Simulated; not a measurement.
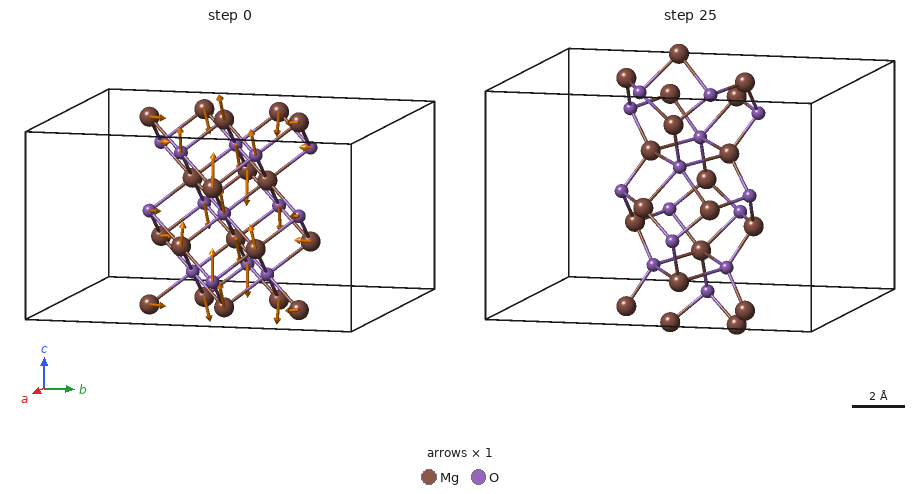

The structure of a wire of composition MgO before (left) and after (right) a relaxation, at one scale. The orange arrows give the displacements (the part carried along by the change of the cell is left out), at their true length.

Style: ball-and-stick. Shown: the cell of the calculation, with the vacuum cut short, slightly off an axis.

Case: wire along [1 1 1], 28 atoms a period.

Computed with an electronic-structure code, DFT PBEsol, scalar-relativistic, plane waves, PAW. (plane-wave cutoff 420 eV; k-point mesh 1 × 1 × 5; occupations gaussian; smearing width 0.05 eV; no spin polarisation; cell relaxed at fixed a, b, alpha, beta, gamma; force threshold 0.02 eV/Å; at most 45 steps)

> Summarise the run.

Over 21 accepted moves (25 points after the start) the energy falls by 8.359 eV per cell of the calculation. The largest force component goes from 2.8 to 0.011 eV/Å. The line search rejected the trial step at point 17 of the run, counted from 0. At 3 points the geometry stayed and the basis and grid were re-selected for the new cell (energy shift of 0.245 eV per cell of the calculation at most each time). The largest moves relative to the centre of the atoms, 1.39 Å, are those of Mg atoms. By element the largest moves are Mg 1.39 Å, O 1.32 Å. Along the periodic axis the drawn cell goes c 7.299 → 8.877 Å (+21.6 %). Among the contacts that change: Mg–O 2.107 → 4.830 Å, Mg–O 2.107 → 3.383 Å, Mg–O 2.107 → 3.187 Å, Mg–Mg 2.980 → 2.652 Å. Near contacts open, among them: Mg–O (2.11 → 3.19 Å), Mg–O (2.11 → 3.38 Å), Mg–O (2.11 → 4.83 Å). Bond angles that change, for instance: Mg–O–Mg 180.0° → 127.1°, Mg–O–Mg 180.0° → 134.6°, Mg–O–Mg 180.0° → 136.3°. Cost: 8.7 min on 4 threads of Arm Neoverse V2, on a shared host, peak memory 3.7 GiB.
